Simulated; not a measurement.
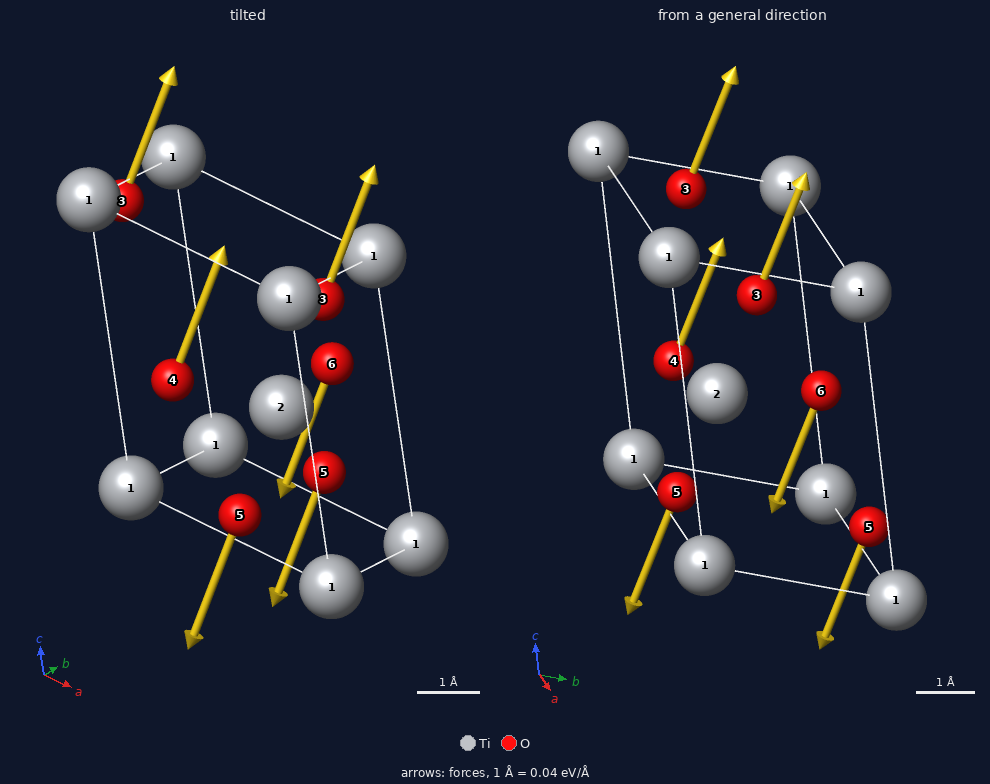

An orthographic spheres-only view of the structure, slightly off an axis and from a general direction. Thin lines show the cell (the run's own, in a reduced setting), with boundary atoms drawn in all their periodic places. The arrows are the computed forces on the atoms.

System: TiO2. Run with an electronic-structure code, DFT, PBE, plane waves, PAW and these settings: an energy cutoff of 420 eV, k-points about 0.24 Å⁻¹ apart, Fermi-Dirac smearing of 0.02 eV, no spin polarisation.

Are the forces small enough to call this converged?

No. The atoms still feel forces of up to about 0.086 eV/Å, above a usual threshold of 0.01 to 0.03 eV/Å.

Which atom carries the strongest force?

All O atoms, about 0.086 eV/Å.

The structure comes from a structure listed in the Materials Project. Earlier steps of the study, as a rule a relaxation of our own, may have changed the cell and positions, so they can lie some per cent off the listed ones. It was the input of a calculation with the program.

The PBE band structure behind this (6 atoms in its input) took 4.2 s of wall time on 4 threads of Arm Neoverse V1, with a peak memory of 0.46 GiB. The host was shared, so the time is rough. The program was a development build.
